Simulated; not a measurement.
This input was run:

```
crystal:
  lattice:
    - [4.7020689787, 0.0, 0.0]
    - [0.0, 4.7020689787, 0.0]
    - [0.0, 0.0, 3.1283949115]
  atoms:
    - { symbol: Zn, position: [0.0, 0.0, 0.0] }
    - { symbol: Zn, position: [0.5, 0.5, 0.5] }
    - { symbol: F, position: [0.303224822, 0.303224822, 0.0] }
    - { symbol: F, position: [0.196775178, 0.803224822, 0.5] }
    - { symbol: F, position: [0.696775178, 0.696775178, 0.0] }
    - { symbol: F, position: [0.803224822, 0.196775178, 0.5] }
basis:
  ecutwfc: 500
kpoints:
  mp_grid: { grid: [6, 6, 8] }
  band_path:
    path:
      - [[0.0, 0.0, 0.0], [0.0, 0.5, 0.0], [0.5, 0.5, 0.0], [0.0, 0.0, 0.0], [0.0, 0.0, 0.5], [0.0, 0.5, 0.5], [0.5, 0.5, 0.5], [0.0, 0.0, 0.5]]
      - [[0.0, 0.5, 0.0], [0.0, 0.5, 0.5]]
      - [[0.5, 0.5, 0.0], [0.5, 0.5, 0.5]]
    npoints: 14
hamiltonian:
  xc: r2scan
scf:
  occupations: { method: gaussian, width: 0.02 }
  n_extra_bands: 15
output:
  forces: true
  stress: true
  eigenvalues: true
  populations: true
  dos: { projected: true, de: 0.02, nscf_kmesh: { grid: [9, 9, 12] } }
  bader: true
  write_density: true
  write_potential: true
  elf: true
  volumetric_format: npy
```

Launched with:
```bash
dft run input.yaml --threads 1 --pin off --max-ram 2560MiB --backend cpu --events-out ev --progress --plain --runs-dir out
```

What will the band structure look like? The path is Γ–X–M–Γ–Z–R–A–Z|X–R|M–A.

An insulator. The gap along this path is 4.28 eV and direct: both edges lie at Γ. The top valence level at Γ is a single band, not degenerate (spin aside).

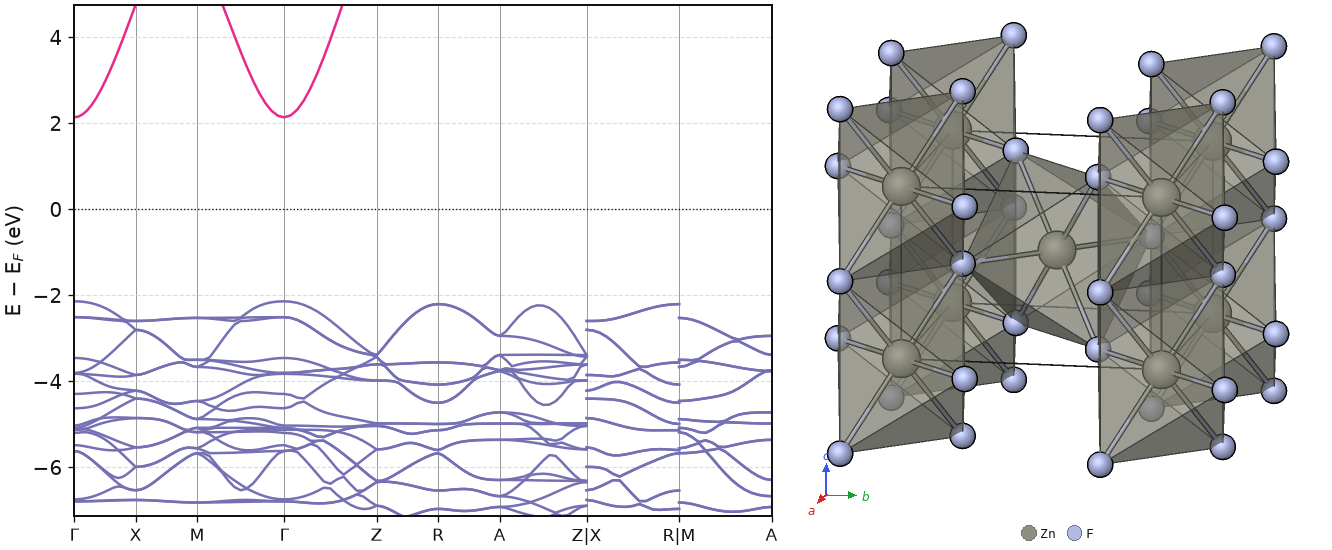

Band structure, beside the structure. Energies are counted from the Fermi level.
